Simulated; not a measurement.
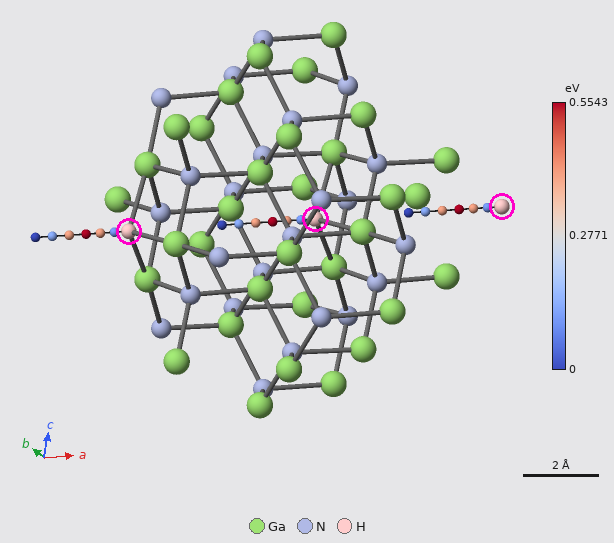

A nudged-elastic-band calculation for a defect cell of composition Ga6HN6 (13 atoms in the cell). Images are numbered from 0 (start) to 6 (end). The start is drawn whole; smaller spheres mark the moving atoms (H) in the later images, joined by lines and coloured by the energy of the image relative to the start. The picture is a ball-and-stick view of the atoms within 5.5 Å of the middle of the path, seen slightly off an axis. The moving atom is ringed, with any periodic copies. Bonds to atoms that aren't drawn are left out.

Theory: DFT PBE, scalar-relativistic, plane waves, PAW. Run with plane-wave cutoff 420 eV; k-point mesh 3 × 3 × 3; Gaussian smearing 0.02 eV; spin collinear; 5 movable images; climbing image.

Describe the path and its energy.

Answer. The H atom travels furthest, 2.62 Å from end to end, along −a, on a straight line. At the highest image its nearest neighbour (Ga) is 1.94 Å away, against 1.99 Å at the start, and the surrounding atoms stand up to 0.06 Å off the mean of their end positions. The two ends have the same energy, and the highest point, image 3, lies 0.55 eV above the start. The band is converged.

Limits of the set-up: the k-point mesh may be coarse for a cell with partly filled bands; the periodic images lie only 5.2 Å apart, so the values are limited by the cell's size.

Cost: a run of the PBE path search behind this (13 atoms in its input) took 6.4 min of wall time on 4 threads of Arm Neoverse V1, with a peak memory of 1.6 GiB. The command was `dft run input.yaml --threads 4 --pin off --max-ram 8192MiB --backend cpu --events-out ev --progress --plain --runs-dir out`. The host was shared, so the time is rough. The program was a development build.
